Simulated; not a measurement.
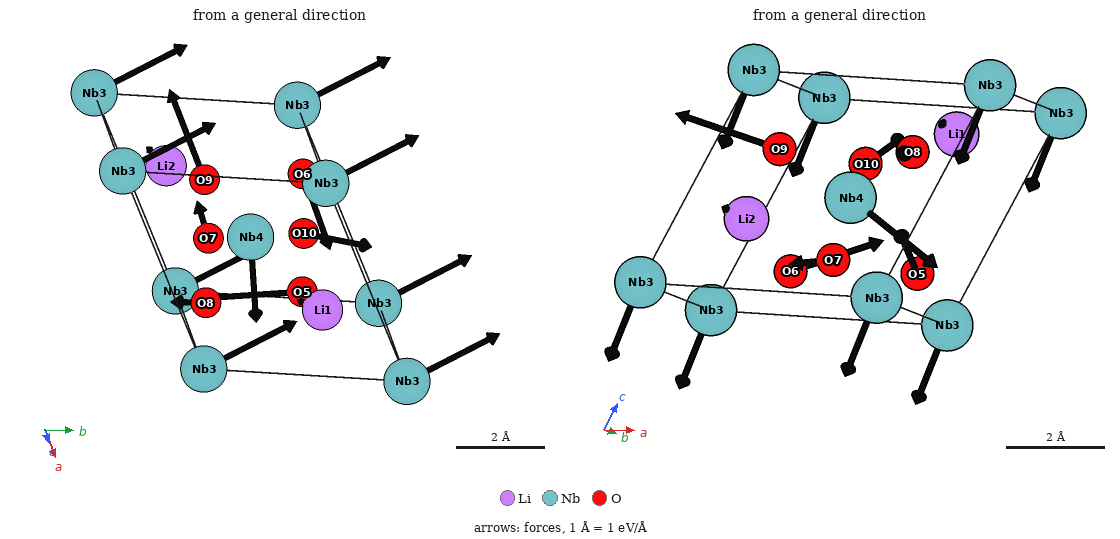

Spheres-only model, viewed from two general directions. Lines trace the edges of the cell (the run's own, in a reduced setting). The arrows are the computed forces on the atoms.

System: LiNbO$_{3}$. All computed values are from the program, DFT PBE, scalar-relativistic, plane waves, PAW. Settings: a kinetic-energy cutoff of 420 eV, k-points about 0.26 Å⁻¹ apart, Gaussian smearing of 0.05 eV, no spin polarisation.

### Is the structure at a minimum of the energy?

No. The atoms still feel forces of up to about 2 eV/Å, far above a usual threshold of 0.01 to 0.03 eV/Å.

Origin of the cell: a measured structure from the Crystallography Open Database. The cell was then strained or its atoms displaced on purpose. A calculation with the program used it as input.

The PBE single point behind this (10 atoms in its input) took 29 s on 2 threads of Intel Xeon at 2.5 GHz (Skylake/Cascade Lake), with a peak memory of 0.53 GiB. The host was shared with other jobs. The program was a development build.
